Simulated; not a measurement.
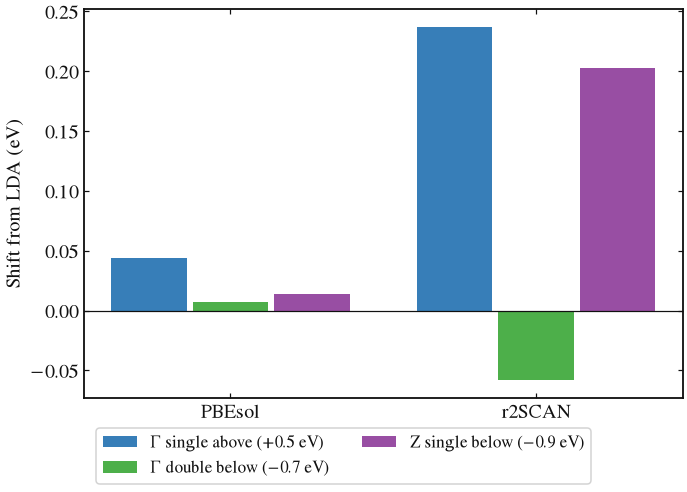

Levels near the Fermi level of LuC2, space group I4/mmm (No. 139), 3 atoms in the primitive cell (a = 3.566 Å, c = 6.058 Å (tetragonal axes)), a metal, by three methods on one cell, as shifts from LDA. Each level is counted from the Fermi level of its run and named by k point, degeneracy (spin aside) and side; the legend gives its LDA energy. In reduced coordinates of the cell that was run, Z is (0.5, 0.5, −0.5). The cell is at −10 GPa in LDA.

Question: Which method departs most from LDA, and how?

Answer: r2SCAN: it moves Γ single above by +0.24 eV, Γ double below by −0.06 eV and Z single below by +0.20 eV. At these levels the other method stays within 0.04 eV of LDA.

```
method  Γ single above (eV)  Γ double below (eV)  Z single below (eV)
   LDA                 0.47                −0.68                −0.92
PBEsol                 0.52                −0.67                −0.91
r2SCAN                 0.71                −0.74                −0.72
```

Settings. LDA: all-electron LAPW, 10×10×10 k mesh, Fermi-Dirac smearing of 0.05 eV. PBEsol: all-electron LAPW, 10×10×10 k mesh, Fermi-Dirac smearing of 0.05 eV. r2SCAN: all-electron LAPW, 10×10×10 k mesh, Fermi-Dirac smearing of 0.05 eV. No run carries moments or holds spin-orbit coupling.

Spin-orbit coupling is left out, which matters for Lu. Semilocal functionals put the filled 4f levels of Lu too high. The cell comes from a database of computed structures, and whether it is the stable form of this composition wasn't checked. The Fermi levels are those of this mesh and smearing.

Wall time of the runs with 3 atoms in the input: PBEsol band structure, 41 s; LDA band structure, 45 s; r2SCAN band structure, 58 s. They ran on 2 threads of Intel Xeon Platinum 8375C (Ice Lake). Launch command: `dft run input.yaml --threads 2 --pin off --max-ram 8192MiB --backend cpu --events-out ev --progress --plain --runs-dir out`. This isn't a like-for-like benchmark. The hosts were shared, and the program was a development build.
